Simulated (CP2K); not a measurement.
## A series of single points on HgS

System: HgS (F-43m, 2 atoms in the cell).
Method: Kohn-Sham DFT of a periodic cell, WC, GTH-PBE with UZH-TZVP basis, no spin polarisation (CP2K 2026.2).

The 6 runs differ only in the geometry, by an even scaling of the cell at fixed fractional positions. The structure derives from an entry of the Crystallography Open Database.

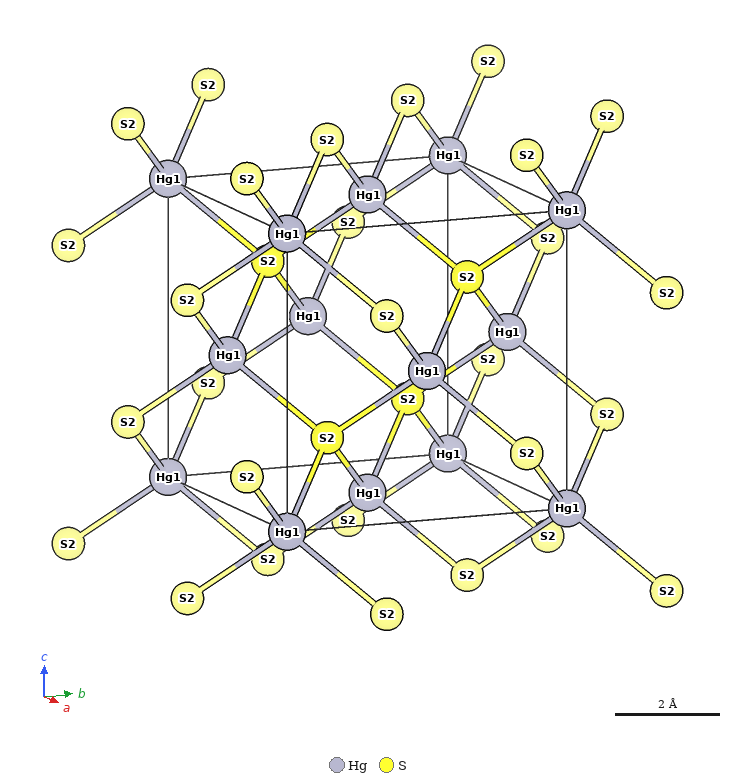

Figure 1. The structure of run 4 (ball-and-stick view of the cell 4 times as large as that of the calculation, set on its symmetry axes, seen slightly off an axis; neighbours outside the cell are drawn fainter; atoms are numbered from 1 in the order of the input).

### Input of run 4
```
&GLOBAL
  PROJECT hgs_eos
  RUN_TYPE ENERGY_FORCE
  PRINT_LEVEL LOW
&END GLOBAL
&FORCE_EVAL
  METHOD QS
  STRESS_TENSOR ANALYTICAL
  &DFT
    BASIS_SET_FILE_NAME BASIS_MOLOPT_UZH
    POTENTIAL_FILE_NAME POTENTIAL_UZH
    WFN_RESTART_FILE_NAME previous-RESTART.kp
    &MGRID
      CUTOFF 450
      REL_CUTOFF 60
      NGRIDS 4
    &END MGRID
    &QS
      METHOD GPW
      EPS_DEFAULT 1.0E-9
    &END QS
    &KPOINTS
      SCHEME MONKHORST-PACK 8 8 8
      GAMMA_CENTERED T
      SYMMETRY T
      SYMMETRY_BACKEND SPGLIB
    &END KPOINTS
    &SCF
      SCF_GUESS RESTART
      EPS_SCF 1.0E-6
      MAX_SCF 100
      ADDED_MOS 10
      CHOLESKY OFF
      EPS_EIGVAL 1.0E-7
      &DIAGONALIZATION ON
        ALGORITHM STANDARD
      &END DIAGONALIZATION
      &MIXING ON
        METHOD BROYDEN_MIXING
        ALPHA 0.4
        BETA 1.5
        NBUFFER 8
      &END MIXING
      &SMEAR ON
        METHOD FERMI_DIRAC
        ELECTRONIC_TEMPERATURE 1160.45
      &END SMEAR
    &END SCF
    &XC
      &XC_FUNCTIONAL
        &GGA_X_WC
        &END GGA_X_WC
        &GGA_C_PBE
        &END GGA_C_PBE
      &END XC_FUNCTIONAL
    &END XC
    &PRINT
      &KPOINTS ON
      &END KPOINTS
      &MULLIKEN ON
        &EACH
          QS_SCF 0
          GEO_OPT 0
          CELL_OPT 0
          MD 0
        &END EACH
        ADD_LAST NUMERIC
      &END MULLIKEN
      &MO ON
        ENERGIES T
        OCCUPATION_NUMBERS T
        &EACH
          QS_SCF 0
          GEO_OPT 0
          CELL_OPT 0
          MD 0
        &END EACH
        ADD_LAST NUMERIC
      &END MO
    &END PRINT
  &END DFT
  &SUBSYS
    &CELL
      A 4.1651800451 0.0000000000 0.0000000000
      B 2.0825900225 3.6071517304 0.0000000000
      C 2.0825900225 1.2023839102 3.4008552658
      PERIODIC XYZ
    &END CELL
    &COORD
      SCALED
      Hg  0.0000000000 0.0000000000 0.0000000000
      S   0.7500000000 0.7500000000 0.7500000000
    &END COORD
    &KIND Hg
      BASIS_SET TZVP-MOLOPT-PBE-GTH-q12
      POTENTIAL GTH-PBE-q12
    &END KIND
    &KIND S
      BASIS_SET TZVP-MOLOPT-PBE-GTH-q6
      POTENTIAL GTH-PBE-q6
    &END KIND
    &PRINT
      &ATOMIC_COORDINATES ON
      &END ATOMIC_COORDINATES
      &CELL ON
      &END CELL
    &END PRINT
  &END SUBSYS
  &PRINT
    &FORCES ON
    &END FORCES
    &STRESS_TENSOR ON
    &END STRESS_TENSOR
  &END PRINT
&END FORCE_EVAL
```

Command:
```bash
OMP_NUM_THREADS=2 cp2k.psmp -i hgs_eos.inp -o hgs_eos.out
```

Run 2 differs from it as follows:
```diff
-      A 4.1651800451 0.0000000000 0.0000000000
-      B 2.0825900225 3.6071517304 0.0000000000
-      C 2.0825900225 1.2023839102 3.4008552658
+      A 4.0818539942 0.0000000000 0.0000000000
+      B 2.0409269970 3.5349892535 0.0000000000
+      C 2.0409269970 1.1783297512 3.3328198300
```

### Results, with one run withheld

```csv
run,volume per atom (Å³),"free energy per atom, from the lowest run given (meV)",pressure (GPa)
1,23.544,49.86,7.33
2,24.045,?,?
3,24.546,15.57,3.78
4,25.548,1.11,0.96
5,26.049,0.00,−0.23
6,26.550,2.40,−1.28
```

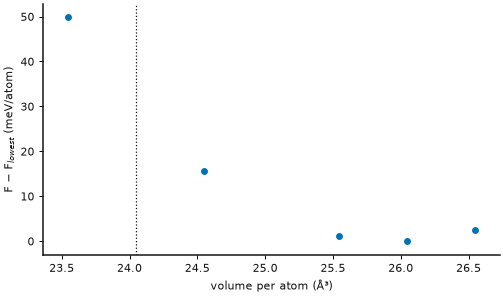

Figure 2. Free energy per atom of the runs given; the dotted line marks run 2.

Estimate the energy of run 2 from the others.

A cubic polynomial in V^(−2/3) (the Birch–Murnaghan form), fitted to the 5 runs given, misses them by under 0.01 meV per atom. With x = V^(−2/3) − 0.11632 Å⁻², it reads F = 4.0786 + 3743.5 x + 8.5209e+05 x² + 3.3613e+06 x³ (meV per atom). At run 2 it gives 29.94 meV per atom, and the run itself gives 29.94. The slope of the fit gives a pressure −dF/dV of 5.45 GPa there, and the run prints 5.45 GPa. The fit has its minimum at 25.948 Å³ per atom, where V d²F/dV² gives 59.3 GPa: the bulk modulus at this level, since symmetry fixes the shape and the positions.

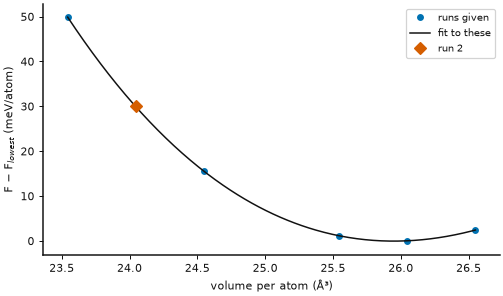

Figure 3. The fit and the withheld run.

### Some lines of the output (run 2)
```
[...]
 CELL| Volume [angstrom^3]:                                            48.090291
 CELL_REF| Volume [angstrom^3]:                                        48.090291
                        Smear method:                                FERMI_DIRAC
  Step     Update method      Time    Convergence         Total energy    Change
  Fermi energy:                                                 0.18619791744493
  Total energy:                                               -51.27604491963038
  Total energy (extrapolated to T->0):                        -51.27601271740772
 MO| E(Fermi):            0.186198 a.u.          5.066703 eV
```

Notes: Spin–orbit coupling is left out, which matters for Hg.

Time and hardware: 6 timed runs behind this (WC single point; inputs of 2 atoms) took 16 to 19 s of wall time each (median 17 s), on 2 threads of Arm Neoverse V1. The hosts were shared, so the times are rough.
